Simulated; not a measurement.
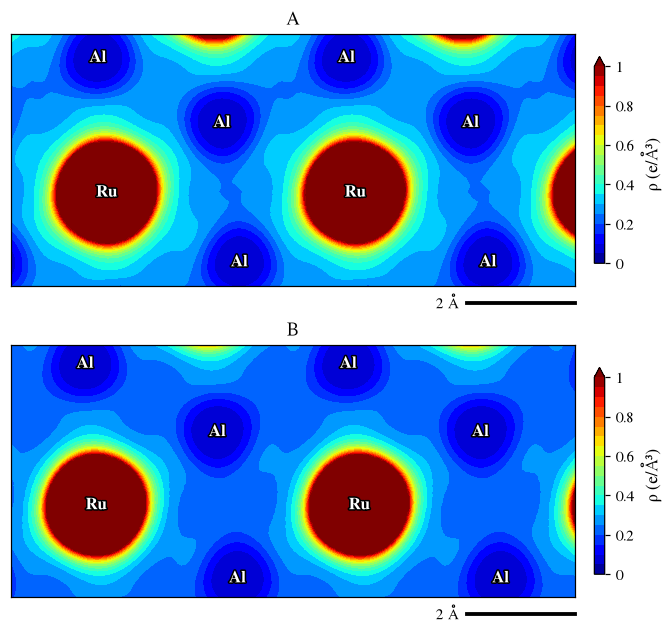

Al2Ru. The valence charge density (pseudo) of two cells that differ in size and shape, on the (11̄0) plane of each (indices in the axes of the calculation cell), at one length scale and on one colour scale; one has 12.5 and the other 14.5 Å³ an atom.

Level of theory: DFT PBEsol, scalar-relativistic, plane waves, PAW.

The larger cell:

```
Al Ru
1.0
    -1.58409    1.58409    4.33790
     1.58409   -1.58409    4.33790
     1.58409    1.58409   -4.33790
Al Ru
2 1
Direct
  0.65908 0.65908 0.00000
  0.34092 0.34092 0.00000
  0.00000 0.00000 0.00000
```

The smaller cell: a = 4.612 Å, b = 4.612 Å, c = 4.612 Å, α = 141.68°, β = 141.68°, γ = 55.32°.

Q: Which is the denser cell? Describe the effect of the change.

A: Panel A is the smaller cell, by 14 % in volume. From the larger cell to the smaller, the shortest Al–Ru contact goes from 2.63 to 2.50 Å, and the density at its midpoint from 0.35 to 0.42 e/Å³; Al–Al goes from 2.76 to 2.60 Å, and the density at its midpoint from 0.22 to 0.27 e/Å³; the pressure goes from −10 to 20 GPa.

Timing: of two timed runs behind this (PBEsol single point; inputs of 3 atoms), the shorter took 12 s of wall time and the longer 16 s, on 2 threads of Intel Xeon Platinum 8488C (Sapphire Rapids). The hosts were shared, and the program was a development build.
